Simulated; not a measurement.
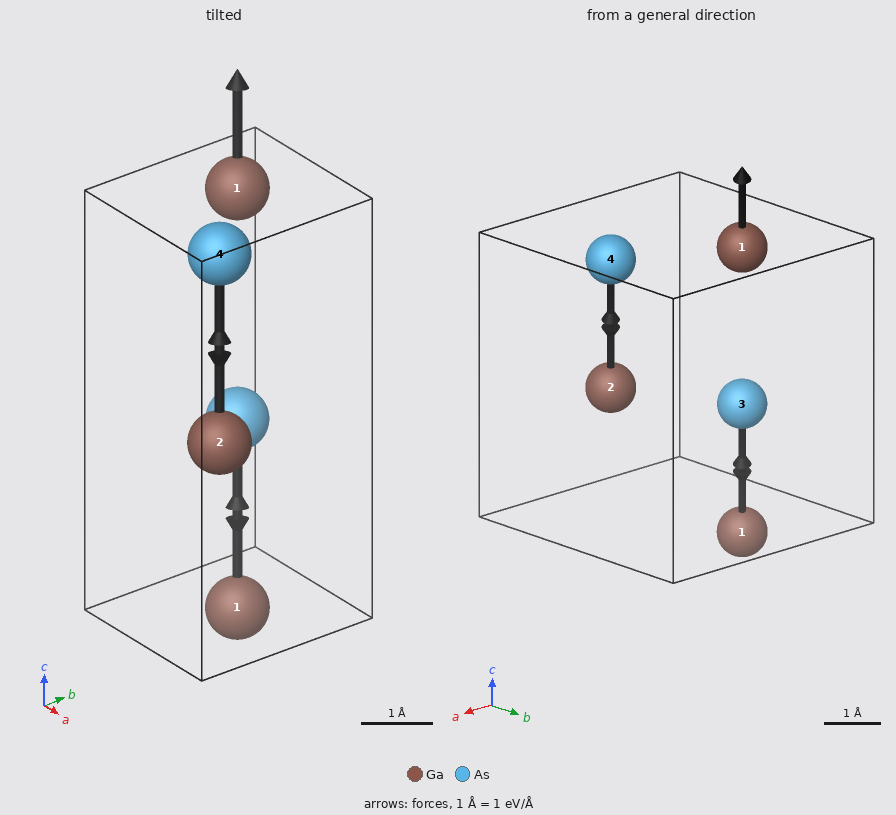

A spheres-only picture of a crystal structure, seen slightly off an axis and from a general direction. The edges of the simulation cell are marked. The arrows are the computed forces on the atoms.

System: GaAs. Results below were computed with an electronic-structure code, DFT PBEsol, scalar-relativistic, plane waves, PAW; the settings were wavefunction cutoff 420 eV, the zone sampled with 12×12×6 points, Gaussian smearing of 0.05 eV, no spin polarisation.

Question: Has this structure been optimised to equilibrium?

Answer: No. The atoms still feel forces of up to about 1.3 eV/Å, far above a usual threshold of 0.01 to 0.03 eV/Å.

Question: Find the atom with the largest force.

Answer: Ga1, Ga2, As3 and As4, about 1.3 eV/Å.

Question: Average the force magnitudes by element.

Answer: Mean magnitudes: about Ga 1.3 eV/Å, As 1.3 eV/Å.

Provenance: a structure listed in the Materials Project. The cell was then strained or its atoms displaced on purpose. A calculation with the program used it as input.

Time and hardware: the PBEsol single point behind this (4 atoms in its input) took 39 s (wall time) on one thread (processor not recorded). Launch command: `dft run input.yaml --threads 1 --pin off --max-ram 1331MiB --backend cpu --events-out ev --progress --plain --runs-dir out`. The program was a development build.
